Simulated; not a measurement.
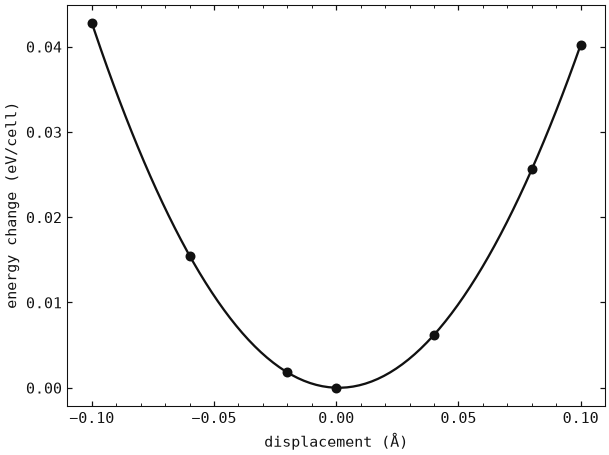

The figure shows the energy change against displacement for TaSi₂, space group P6_222 (No. 180).

Starting cell:
```yaml
crystal:
  lattice:
    - [4.76086, 0.00000, 0.00000]
    - [-2.38043, 4.12303, 0.00000]
    - [0.00000, 0.00000, 6.55578]
  atoms:
    - { symbol: Ta, position: [0.50000, 0.00000, 0.50000] }
    - { symbol: Ta, position: [0.50000, 0.50000, 0.83333] }
    - { symbol: Ta, position: [0.00000, 0.50000, 0.16667] }
    - { symbol: Si, position: [0.15927, 0.31854, 0.50000] }
    - { symbol: Si, position: [0.84073, 0.15927, 0.83333] }
    - { symbol: Si, position: [0.68146, 0.84073, 0.16667] }
    - { symbol: Si, position: [0.84073, 0.68146, 0.50000] }
    - { symbol: Si, position: [0.15927, 0.84073, 0.83333] }
    - { symbol: Si, position: [0.31854, 0.15927, 0.16667] }
```

Method: one atom of a crystal moved along a line, all else fixed, by plane-wave density functional theory with PAW datasets, free energies less that of the undisturbed cell; scalar-relativistic. Level: PBEsol, no spin polarisation.

- wave cutoff: 420 eV
- k mesh: 12×12×6
- occupations: Gaussian
- smearing width: 0.15 eV
- k shift: (0, 0, 0) (mesh steps)
- start: relaxed
- moved atom: 4
- direction: (0, 1, 0) (Cartesian unit vector)

Q: Is the given structure stable along this path?

A: Yes: the energy rises on both sides of the starting structure, which is therefore a minimum along this path.

Q: What does the calculation give for the harmonic force constant k (E = k x²/2 near the start)?

A: 8.24 eV/Å².

Timing: 7 of the runs behind this (PBEsol single point; inputs of 9 atoms) took 16 to 78 s of wall time each (median 52 s), on 2 threads of Arm Neoverse V2. Launch command: `dft run input.yaml --threads 2 --pin off --max-ram 5120MiB --backend cpu --events-out ev --progress --plain --runs-dir out`. The hosts were shared, so the times are rough. The program was a development build.
